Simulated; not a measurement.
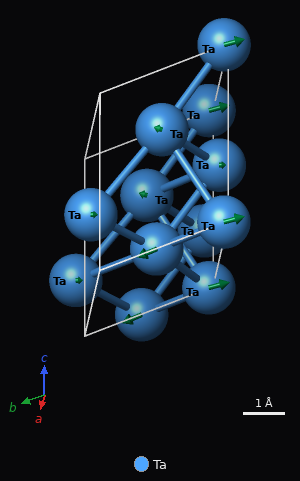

A relaxation of a crystal of Ta (set up in P1). The starting structure is drawn; green arrows show the displacements, 5 times their true length.

Style: ball-and-stick. Shown: the cell of the calculation, reduced to other axes, repeated 2 × 1 × 1 with one cell outlined, from a free direction. Lengths and directions refer to the drawn axes.

Case: all atoms moved at random, sigma 0.05 Å for each component, cell strained at random, sigma 0.01; relaxed back.

Theory: DFT PBEsol, scalar-relativistic, plane waves, PAW. Settings: plane-wave cutoff 420 eV; k-point mesh 10 × 10 × 10; occupations gaussian; smearing width 0.15 eV; no spin polarisation; atoms relaxed in a fixed cell; force threshold 0.01 eV/Å; at most 80 steps.

### Describe the change and its energy.

The largest moves, 0.11 Å, are those of Ta atoms. The cell doesn't change. Among the contacts that change: Ta–Ta 2.692 → 2.866 Å, Ta–Ta 3.014 → 2.850 Å, Ta–Ta 2.987 → 2.866 Å, Ta–Ta 2.752 → 2.850 Å. Within 0.06 Å the space group is P-1 at the start and Immm at the end; at a tighter tolerance it can be lower. The energy falls by 53.9 meV per atom in 2 accepted moves (4 points after the start). The largest force component goes from 1.5 to 0.0015 eV/Å. The line search rejected the trial step at point 1 of the run, counted from 0. 1 step only repeated the SCF at the same geometry.

Run time: the PBEsol relaxation behind this (4 atoms in its input) needed 4 min (wall time) on one thread of Intel Xeon 6975P-C (Granite Rapids), with a peak memory of 1.1 GiB. Command: `dft run input.yaml --threads 1 --pin off --max-ram 2560MiB --backend cpu --events-out ev --progress --plain --runs-dir out`. The host was shared, so the time is rough. The program was a development build.
